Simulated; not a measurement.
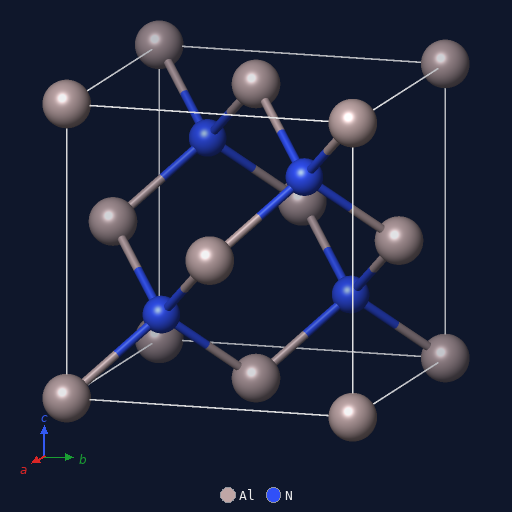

System: AlN, space group F-43m (No. 216). The picture shows the cell.

Starting cell:
```xyz
8
Lattice="4.3698 0.0000 0.0000 0.0000 -4.3698 0.0000 0.0000 0.0000 -4.3698" Properties=species:S:1:pos:R:3 pbc="T T T"
Al    0.0000    0.0000    0.0000
Al    2.1849   -2.1849    0.0000
Al    2.1849    0.0000   -2.1849
Al    0.0000   -2.1849   -2.1849
N     3.2774   -3.2774   -3.2774
N     1.0925   -1.0925   -3.2774
N     1.0925   -3.2774   -1.0925
N     3.2774   -1.0925   -1.0925
```

Calculation: one atom of a crystal moved along a line, all else fixed, by plane-wave density functional theory with PAW datasets, free energies less that of the undisturbed cell; scalar-relativistic. Level: r2SCAN, no spin polarisation.

```csv
setting,value
wave cutoff,500 eV
k mesh,6×6×6
occupations,Gaussian
smearing width,0.05 eV
k shift,"(0, 0, 0) (mesh steps)"
start,relaxed
moved atom,5
direction,"(-0.7071, 0.7071, 0) (Cartesian unit vector)"
```

The points at displacement −0.4, 0.2 and 0.6 follow from computed ones by symmetry.

Describe the result: the energy change against displacement. The displacement takes the values −0.6, −0.4, −0.2, 0.0, 0.1, 0.2, 0.3, 0.4, 0.5, 0.6 Å.

The energy rises on both sides of the starting structure, which is therefore the lowest of these points. The energy change is 4.53 eV/cell at displacement −0.6 Å and 4.53 eV/cell at 0.6 Å; the lowest computed point is at displacement 0.0 Å (0.00 eV/cell), and no other minimum shows. The harmonic force constant k (E = k x²/2 near the start) is 20.5 eV/Å².

| displacement (Å) | energy change (eV/cell) |
| --- | --- |
| −0.6 | 4.53 |
| −0.4 | 1.81 |
| −0.2 | 0.42 |
| 0.0 | 0.00 |
| 0.1 | 0.10 |
| 0.2 | 0.42 |
| 0.3 | 0.98 |
| 0.4 | 1.81 |
| 0.5 | 2.98 |
| 0.6 | 4.53 |

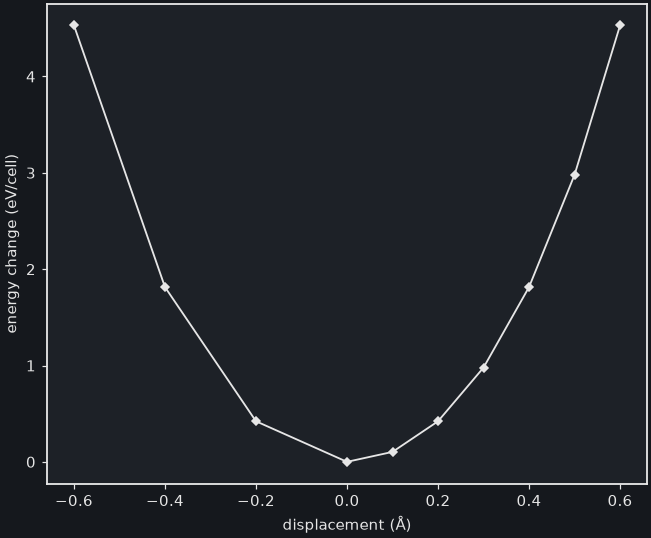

Timing: 7 of the runs behind this (r2SCAN single point; inputs of 8 atoms) took 14 to 55 s of wall time each (median 44 s), on one thread of Intel Xeon at 2.5 GHz (Skylake/Cascade Lake). Launch command: `dft run input.yaml --threads 1 --pin off --max-ram 2560MiB --backend cpu --events-out ev --progress --plain --runs-dir out`. The hosts were shared, and the program was a development build.
